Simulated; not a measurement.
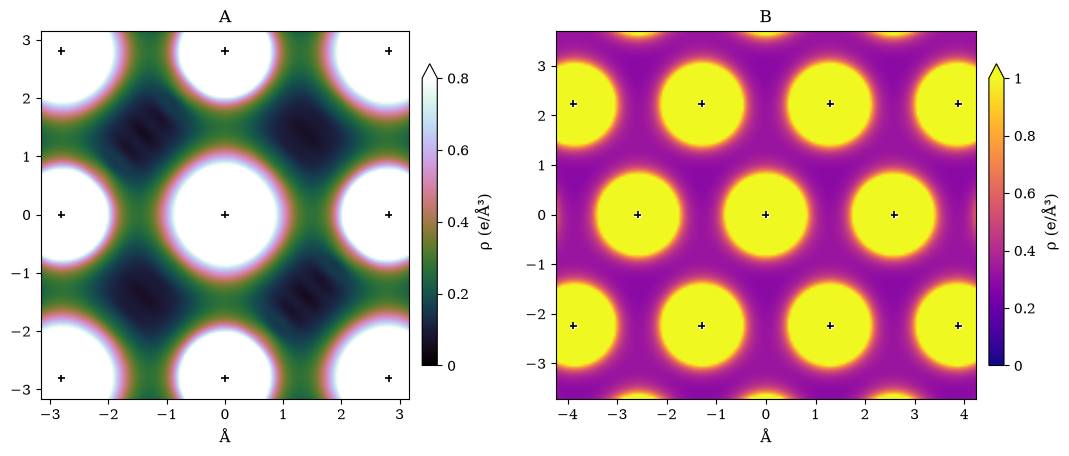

The valence electron density of 2 systems, each on a plane through atoms (crosses mark nuclei in the plane).

These are results of an electronic-structure code, Kohn-Sham DFT of a periodic cell, HSE03, built-in PAW, not measurements.

System 1: V, the (001) plane of the conventional cell. Space group P6₃/mmc; a structure from a database of computed crystals, not necessarily the ambient phase; the program warned that a starting moment wasn't kept; spin-polarised, but the moments vanished.

System 2: GeSe, the (010) plane of the conventional cell. Space group Fm-3m; a structure from a database of computed crystals, not necessarily the ambient phase.

```
Se Ge
1.0
     5.61691    0.00000    0.00000
     0.00000    5.61691    0.00000
     0.00000    0.00000    5.61691
Se Ge
4 4
Direct
  0.50000 0.00000 0.00000
  0.00000 0.50000 0.00000
  0.00000 0.00000 0.50000
  0.50000 0.50000 0.50000
  0.00000 0.00000 0.00000
  0.50000 0.50000 0.00000
  0.50000 0.00000 0.50000
  0.00000 0.50000 0.50000
```

Question: Which map belongs to which system?

Answer: Panel A is system 2, GeSe: the plane holds Se and Ge. Ge–Se (2.81 Å): the density is about 0.28 e/Å³ at the midpoint. Panel B is system 1, V: the plane holds V. V–V (2.59 Å): ρ at the midpoint is about 0.32 e/Å³.

Wall times with 2 atoms in the input: HSE03 band structure, 31 s; HSE03 cell relaxation, 4.6 min. They ran on one NVIDIA H100 GPU, with 2 threads of AMD EPYC 7R13 (Zen 3). This isn't a like-for-like benchmark. The hosts were shared, so the times are rough. The program was a development build.
